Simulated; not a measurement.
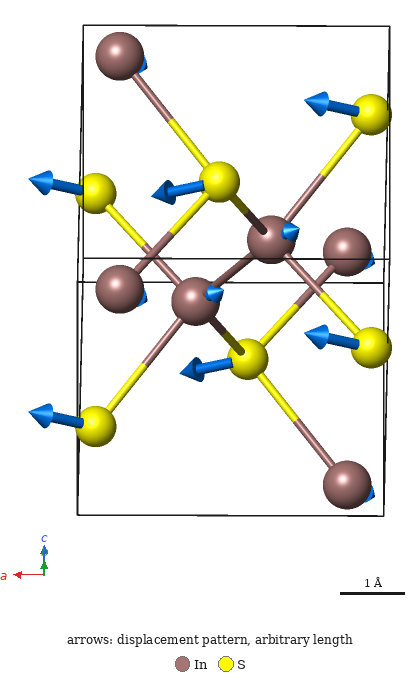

One vibrational mode of crystalline InS at the zone centre. The blue arrows are the displacements of the atoms (eigenvector over the root of the mass), of arbitrary overall length and sign. Style: ball-and-stick. Shown: the cell of the calculation, from a free direction.

Level of theory: DFT PBE, scalar-relativistic, plane waves, PAW. (plane-wave cutoff 420 eV; k-point mesh 6 × 4 × 8; occupations gaussian; smearing width 0.05 eV; no spin polarisation)

Frequencies are those without the non-analytic (LO–TO) term.

What mode is this, and where does it lie in the spectrum?

Answer. This is the B₃u mode at 184 cm⁻¹, optical level 10 of 21, counted from below, infrared-active by symmetry. The kinetic energy is shared as S 68 %, In 32 %.

Run time: the PBE phonon run behind this took 4.6 min (wall time) on 2 threads of Arm Neoverse V1, with a peak memory of 1 GiB. The host was shared, so the time is rough. The program was a development build.
